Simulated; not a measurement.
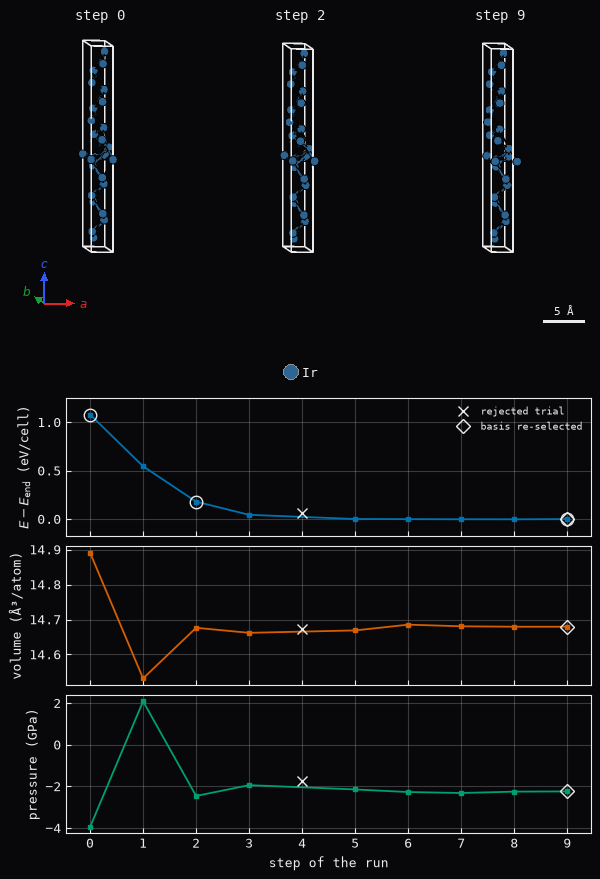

Frames of a relaxation of an interface cell of composition Ir, marked on the history of the run. The picture is a ball-and-stick view of the cell of the calculation, seen slightly off an axis.

Case: symmetric tilt boundary Sigma 11 (3 1 1), mirror on the next plane, shift [0.5, 0].

These are results of an electronic-structure code, DFT PBEsol, scalar-relativistic, plane waves, PAW, not measurements. Settings: plane-wave cutoff 420 eV; k-point mesh 14 × 14 × 2; occupations gaussian; smearing width 0.1 eV; no spin polarisation; cell relaxed at fixed a, b, alpha, beta, gamma; force threshold 0.02 eV/Å; at most 60 steps.

> What happens along the run?

Over 7 accepted moves (9 points after the start) the energy falls by 1.080 eV per cell of the calculation. Largest force component: 2.4 eV/Å at the start, 0.011 eV/Å at the end. Pressure: −3.95 GPa at the start and −2.24 GPa at the end. The line search rejected the trial step at point 4 of the run, counted from 0. The SCF was repeated once at an unchanged geometry on a basis and grid sized afresh for the cell, which shifted the energy by 2.0 meV per cell of the calculation at most. The largest moves relative to the cell, 0.51 Å, are those of Ir atoms. The volume changes by −1.4 %, with a unchanged at 2.708 Å, b unchanged at 4.691 Å, c 25.707 → 25.342 Å (−1.4 %). Some distances before and after: Ir–Ir 2.810 → 3.491 Å, Ir–Ir 2.806 → 2.449 Å, Ir–Ir 3.160 → 2.842 Å, Ir–Ir 3.132 → 2.850 Å. Cost: 16 min on 4 threads of AMD EPYC 9R45 96-Core Processor (Zen 5) (shared host), peak memory 5.3 GiB. Energy changes below include the shifts from bases selected anew. From step 0 to 2: Ir atoms move most (0.28 Å), volume −1.4 %, energy −0.900 eV per cell of the calculation. From step 2 to 9: Ir atoms move most (0.32 Å), energy −0.180 eV per cell of the calculation.
